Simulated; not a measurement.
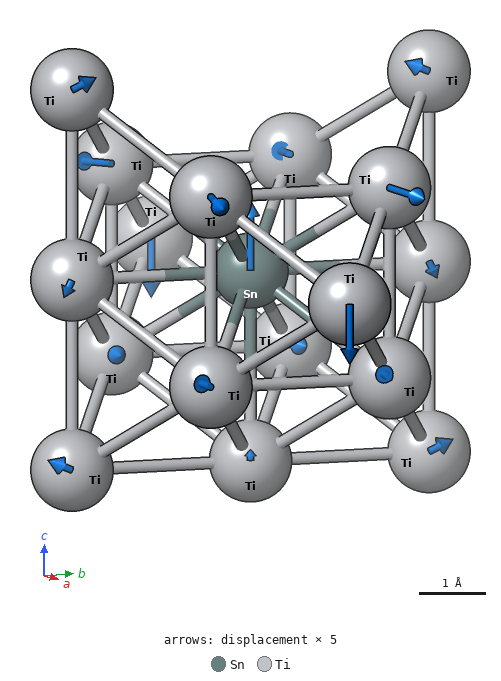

A relaxation of a defect cell of composition Ti14Sn. The starting structure is drawn; blue arrows show the displacements, magnified 5 times.

The picture is a ball-and-stick view of the atoms within 5.0 Å of the atom that moves most (axes of the conventional cell (4 times the calculation's cell)), seen slightly off an axis. Lengths and directions refer to the drawn axes.

Case: Sn on a Ti site beside a Ti vacancy, charge +0, atoms relaxed.

All numbers below come from DFT PBE, scalar-relativistic, plane waves, PAW. Settings: plane-wave cutoff 420 eV; k-point mesh 4 × 4 × 4; occupations gaussian; smearing width 0.1 eV; mesh shifted by (0.5, 0.5, 0.5); no spin polarisation; atoms relaxed in a fixed cell; force threshold 0.02 eV/Å; at most 60 steps.

Question: What did the optimiser do to the structure, and how much energy did it gain?

Answer: After 7 accepted moves (9 points after the start) the energy has fallen by 0.187 eV per cell of the calculation. The largest force component goes from 0.38 to 0.014 eV/Å. The line search rejected the trial step at point 4 of the run, counted from 0. 1 step only repeated the SCF at the same geometry. The largest move is that of the Sn atom, 0.22 Å along +c. By element the largest moves are Sn 0.22 Å, Ti 0.20 Å. The lattice vectors keep their values. Some distances before and after: Sn–Ti 2.908 → 3.088 Å, Ti–Ti 2.908 → 3.068 Å, Ti–Ti 2.908 → 3.021 Å, Ti–Ti 2.908 → 2.810 Å. The run took 2.6 min on 4 threads of Arm Neoverse V2 (shared host), peak memory 1.1 GiB.

Limits of the set-up: the periodic images lie only 7.1 Å apart, so the values are limited by the cell's size.
